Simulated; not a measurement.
The coordinates of a crystal:

```cif
data_structure
_symmetry_space_group_name_H-M 'P 1'
_symmetry_Int_Tables_number 1
_cell_length_a 4.2421
_cell_length_b 4.2421
_cell_length_c 42.0105
_cell_angle_alpha 90.000
_cell_angle_beta 90.000
_cell_angle_gamma 120.000
_cell_volume 654.72
loop_
_atom_site_label
_atom_site_type_symbol
_atom_site_fract_x
_atom_site_fract_y
_atom_site_fract_z
_atom_site_occupancy
Ge1 Ge 0.33333 0.66667 0.09520 1
Sb1 Sb 0.33333 0.66667 0.24072 1
Sb2 Sb 0.00000 0.00000 0.00272 1
Te1 Te 0.00000 0.00000 0.12829 1
Te2 Te 0.66667 0.33333 0.20010 1
Te3 Te 0.00000 0.00000 0.28901 1
Te4 Te 0.66667 0.33333 0.04396 1
Ge2 Ge 0.00000 0.00000 0.42854 1
Sb3 Sb 0.00000 0.00000 0.57405 1
Sb4 Sb 0.66667 0.33333 0.33605 1
Te5 Te 0.66667 0.33333 0.46163 1
Te6 Te 0.33333 0.66667 0.53343 1
Te7 Te 0.66667 0.33333 0.62234 1
Te8 Te 0.33333 0.66667 0.37729 1
Ge3 Ge 0.66667 0.33333 0.76187 1
Sb5 Sb 0.66667 0.33333 0.90739 1
Sb6 Sb 0.33333 0.66667 0.66938 1
Te9 Te 0.33333 0.66667 0.79496 1
Te10 Te 0.00000 0.00000 0.86677 1
Te11 Te 0.33333 0.66667 0.95567 1
Te12 Te 0.00000 0.00000 0.71063 1
```

Question: What would you see if this were drawn?

Answer: Its composition is GeSb2Te4. The symmetry is that of R3m (No. 160), on a rhombohedral (trigonal R) lattice. The cell has 21 atoms, namely 3 Ge, 6 Sb, 12 Te. About every Ge there are six Te in a distorted octahedral arrangement at 2.82 to 3.26 Å. The coordination shell of Sb holds six Te in a distorted octahedral arrangement at 2.99 to 3.18 Å. Within bonding distance, the neighbour counts come to Te 3 to 6 (mean 4.5). The contacts within bonding distance build GeSb2Te4 layers parallel to (001).

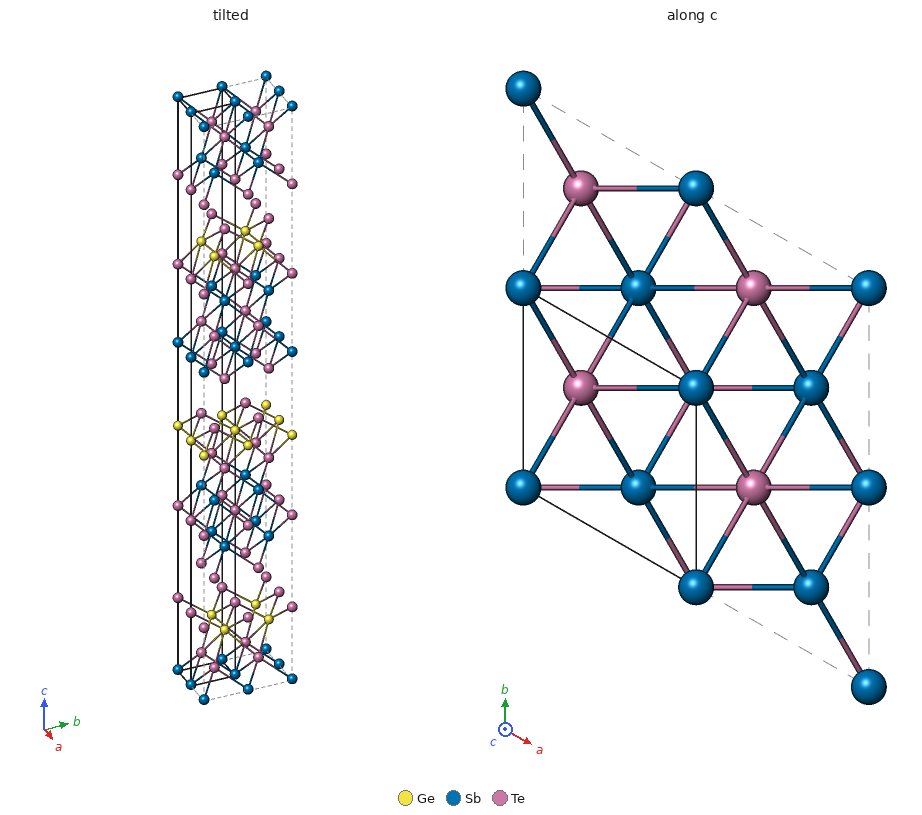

The structure above is drawn in ball-and-stick style and viewed slightly off an axis and along the c axis. A block of 2×2×1 cells is shown, with one conventional unit cell in solid outline. Colours: germanium yellow, antimony blue, tellurium pink.

The cell started as a structure listed in the Materials Project. Earlier steps of the study may have refined or changed the cell and positions. The program was used for an electronic-structure calculation on it.

Timing: the r2SCAN+rVV10 single point behind this (7 atoms in its input) needed 69 s on 4 threads of Arm Neoverse V2, with a peak memory of 1.6 GiB. The command was `dft run input.yaml --threads 4 --pin off --max-ram 4608MiB --backend cpu --events-out ev --progress --plain --runs-dir out`. The host was shared, so the time is rough. The program was a development build.
